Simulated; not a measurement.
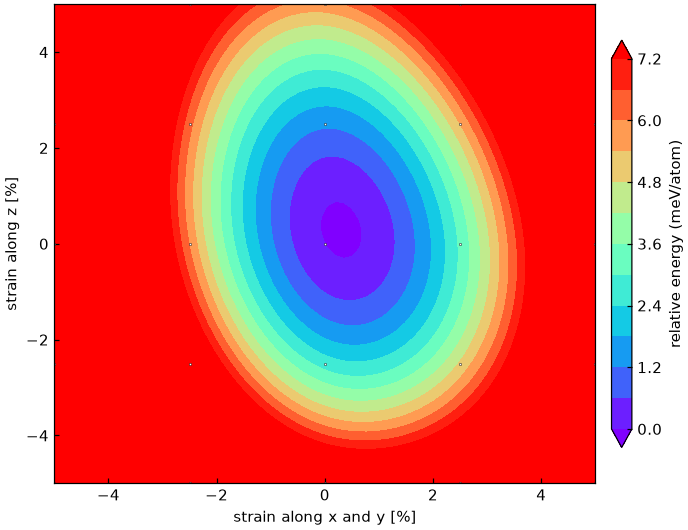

SrLiH₃ (Pm-3m, No. 221; 5 atoms in the cell). 
- The cell is strained homogeneously, by one strain along x and y and another along z, with fractional coordinates fixed (x, y and z along the cube axes).
- First axis: strain along x and y. Second axis: strain along z.
- The scan uses a 5 × 5 grid.
- Points are written as (first, second).
- Energies: meV/atom, counted from the lowest grid point.
- The reference cell is the one listed in the database, not relaxed at this level.
- These are results of DFT PBE, scalar-relativistic, plane waves, PAW, not measurements. Settings: cutoff 420 eV, k-mesh 6×6×6, gaussian smearing 0.05 eV, no spin polarisation.

Drawn: filled contours, dots at the grid points, one colour for all values above the top of the scale. Between grid points the surface is interpolated.

> Estimate the clamped-ion elastic constants that this map fixes.

With the cell volume of 99.3 Å³, the curvatures of the interpolated surface at its minimum give C₁₁ + C₂₂ + 2C₁₂ ≈ 114 GPa, C₃₃ ≈ 50 GPa and C₁₃ + C₂₃ ≈ 13 GPa (clamped ions, Cartesian axes of the cell). A stretch of 1 % along z with free sides (kept equal in x and y) would change the in-plane lengths by about −0.11 %.
